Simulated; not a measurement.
System: CrI2, space group C2/m, 3 atoms in the primitive cell; a = 4.40 Å, b = 4.40 Å, c = 8.10 Å, α = 112.54°, β = 112.54°, γ = 53.26°. A Hubbard U on Cr d is varied; the state is ferromagnetic throughout. Method: PBEsol, all-electron LAPW, collinear spin, no spin-orbit coupling, 6×6×3 k mesh, Fermi-Dirac smearing of 0.02 eV.

Q: How will the gap change from U = 0 to 4.5 eV?

A: The gap goes from 0.40 eV at U = 0 eV to 1.20 eV at U = 4.5 eV. For each eV of U it grows by 0.26 eV at first and by 0.10 eV at the end. The largest site moment rises from 3.76 to 3.94 μB.

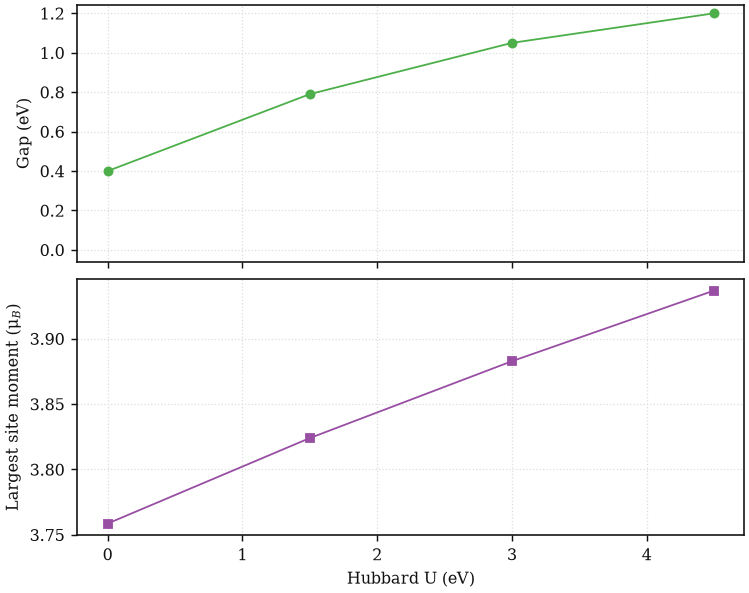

Band gap on the k mesh and largest site moment against U.

| U (eV) | gap (eV) | moment (μB) |
| --- | --- | --- |
| 0 | 0.40 | 3.76 |
| 1.5 | 0.79 | 3.82 |
| 3 | 1.05 | 3.88 |
| 4.5 | 1.20 | 3.94 |

Spin-orbit coupling is left out, which matters for I. The magnetic state is the one that this start led to; another may lie lower. The cell comes from a database of computed structures, and whether it is the stable form of this composition wasn't checked. LDA, GGA and most meta-GGA functionals understate gaps. The size of a U depends on the program's projectors, so values don't carry over to other programs.

Cost: 4 timed runs behind this (inputs of 3 atoms) took 35 to 50 s of wall time each, on 2 threads of Arm Neoverse V2. Launch command: `dft run input.yaml --threads 2 --pin off --max-ram 6144MiB --backend cpu --events-out ev --progress --plain --runs-dir out`. The hosts were shared with other jobs. The program was a development build.
